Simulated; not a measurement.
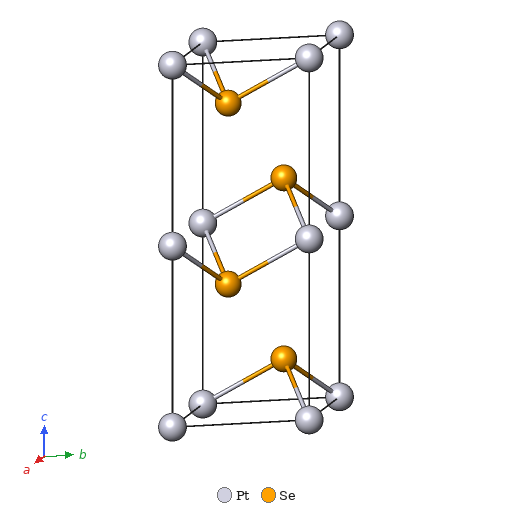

System: PtSe₂, space group P-3m1 (No. 164). The picture shows the cell.

Structure:
```xyz
6
Lattice="3.7717 0.0000 0.0000 -1.8859 3.2664 0.0000 0.0000 0.0000 9.6437" Properties=species:S:1:pos:R:3 pbc="T T T"
Pt    0.0000    0.0000    0.0000
Pt    0.0000    0.0000    4.8218
Se    0.0000    2.1776    1.2804
Se    0.0000    2.1776    6.1022
Se    1.8859    1.0888    3.5414
Se    1.8859    1.0888    8.3632
```

Displacement pattern for amplitude 1 (x, y, z for each atom, in the order of the cell):
```tsv
atom	x	y	z
Pt1	0.00	0.00	0.00
Pt2	0.00	0.00	0.00
Se3	0.00	-1.00	0.00
Se4	0.00	-1.00	0.00
Se5	0.00	1.00	0.00
Se6	0.00	1.00	0.00
```

Computed with an electronic-structure code: a normal mode of the cell frozen into a crystal at growing amplitude, by plane-wave density functional theory with PAW datasets, free energies less that of the undisturbed cell, pressure positive in compression; scalar-relativistic. Level: PBE with D3(BJ), no spin polarisation.

- wave cutoff: 420 eV
- k mesh: 12×12×6
- occupations: Gaussian
- smearing width: 0.15 eV
- k shift: (0, 0, 0) (mesh steps)
- start: relaxed

What does the calculation give for the energy change, force along the mode and pressure against mode amplitude? The mode amplitude takes the values −0.300, −0.150, 0.000, 0.075, 0.225 Å.

The energy rises on both sides of the starting structure, which is therefore the lowest of these points. The energy change is 914.0 meV/cell at mode amplitude −0.300 Å and 900.3 meV/cell at 0.225 Å; the lowest computed point is at mode amplitude 0.000 Å (0.0 meV/cell), and no other minimum shows among the points. The force along the mode falls from 5.3 eV/Å at mode amplitude −0.300 Å to −8.6 eV/Å at 0.225 Å, and changes sign near 0.00 Å. The pressure goes from 6.218 GPa at mode amplitude −0.300 Å to 4.638 GPa at 0.225 Å, not monotonically, with a low of −0.014 GPa at 0.000 Å.

```json
{"mode amplitude, largest move (Å)": "-0.300", "energy change (meV/cell)": "914.0", "force along the mode (eV/Å)": "5.3", "pressure (GPa)": "6.218"}
{"mode amplitude, largest move (Å)": "-0.150", "energy change (meV/cell)": "269.9", "force along the mode (eV/Å)": "3.2", "pressure (GPa)": "1.744"}
{"mode amplitude, largest move (Å)": "0.000", "energy change (meV/cell)": "0.0", "force along the mode (eV/Å)": "0.0", "pressure (GPa)": "-0.014"}
{"mode amplitude, largest move (Å)": "0.075", "energy change (meV/cell)": "89.7", "force along the mode (eV/Å)": "-2.5", "pressure (GPa)": "0.481"}
{"mode amplitude, largest move (Å)": "0.225", "energy change (meV/cell)": "900.3", "force along the mode (eV/Å)": "-8.6", "pressure (GPa)": "4.638"}
```

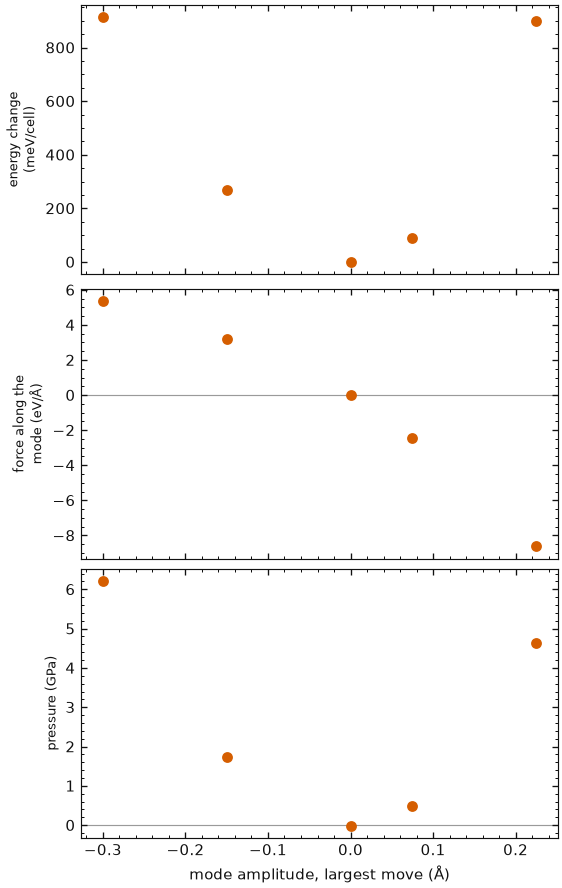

Cost: 5 of the runs behind this (PBE+D3(BJ) single point; inputs of 6 atoms) took 28 to 83 s of wall time each (median 56 s), on 2 threads of Intel Xeon Platinum 8259CL (Skylake/Cascade Lake). Launch command: `dft run input.yaml --threads 2 --pin off --max-ram 5120MiB --backend cpu --events-out ev --progress --plain --runs-dir out`. The hosts were shared, so the times are rough. The program was a development build.
